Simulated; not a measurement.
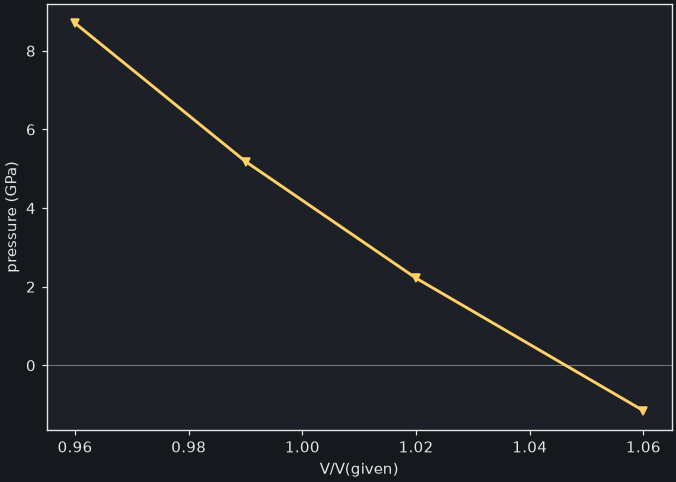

The figure shows the pressure against V/V(given).

Method: periodic Kohn-Sham DFT of a crystal at fixed atoms, scaled to the stated factor times the given cell; pressure positive in compression, energy less spherical unpolarised free atoms. Level: PBE.

For which of these solids was it computed?
A. AgCl, Pm-3m (No. 221), 20.2 Å³/atom
B. SnO, P4/nmm (No. 129), 17.5 Å³/atom
C. MoS₂, P6_3/mmc (No. 194), 17.7 Å³/atom

B, SnO: pressure from −1.154 GPa to 8.703 GPa. The others give: MoS₂, pressure from 2.5 GPa to 21.2 GPa; AgCl, pressure from −2.441 GPa to 3.287 GPa.

For MoS₂, limits of the calculation: field gradient without spin-orbit coupling on heavy atoms; the volumes run don't bracket the minimum of the energy, so any equilibrium value is extrapolated; the atomic fractions, and in a volume scan the shape, are frozen while scaling, which makes layered, chain and framework solids too stiff.

For SnO, limits of the calculation: field gradient without spin-orbit coupling on heavy atoms; no gap: field gradients move with the k mesh; small gap, it may come from the mesh; the atomic fractions, and in a volume scan the shape, are frozen while scaling, which makes layered, chain and framework solids too stiff.

Timing: 19 timed runs behind this (inputs of 2 to 6 atoms) took 2.9 to 20 s of wall time each (median 4.9 s), on 1 to 2 threads of Intel Xeon Platinum 8375C (Ice Lake) or Intel Xeon Platinum 8488C (Sapphire Rapids). The hosts were shared, so the times are rough. The program was a development build.
